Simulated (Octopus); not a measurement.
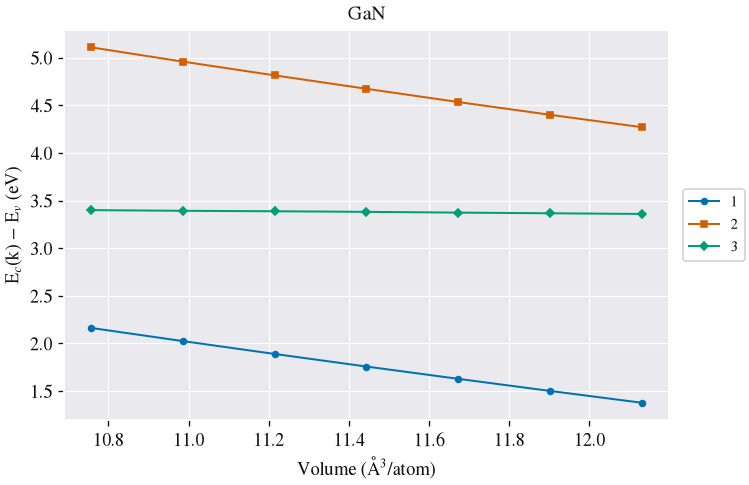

Lowest conduction level at each named k point, counted from the valence-band top at Γ. The curves are numbered.

System: zincblende GaN, space group F-43m (No. 216), 2 atoms in the primitive cell. The cell is scaled uniformly. Computed with Octopus 16.4: PBE, pseudodojo_pbe (PseudoDojo 0.5, PBE), no spin polarisation, no spin-orbit coupling, 10×10×10 k mesh, Fermi-Dirac smearing of 0.05 eV.

Q: Which curve belongs to which k point: L, X and Γ?

A: 1 is Γ; 2 is L; 3 is X. Γ falls by 0.78 eV, X falls by 0.04 eV and L falls by 0.84 eV.

Q: Which of these conduction levels is lowest, and does that change?

A: The lowest is the one at Γ, over the whole range, so among these points the gap stays direct.

LDA, GGA and most meta-GGA functionals understate gaps. The usual form of GaN is wurtzite.

Wall time of the runs with 2 atoms in the input: PBE equation of state (6 runs), 3.1 to 3.3 min each on one thread of Arm Neoverse V2; PBE single point, 3.8 min on one thread of Arm Neoverse V1. This isn't a like-for-like benchmark. The hosts were shared with other jobs.
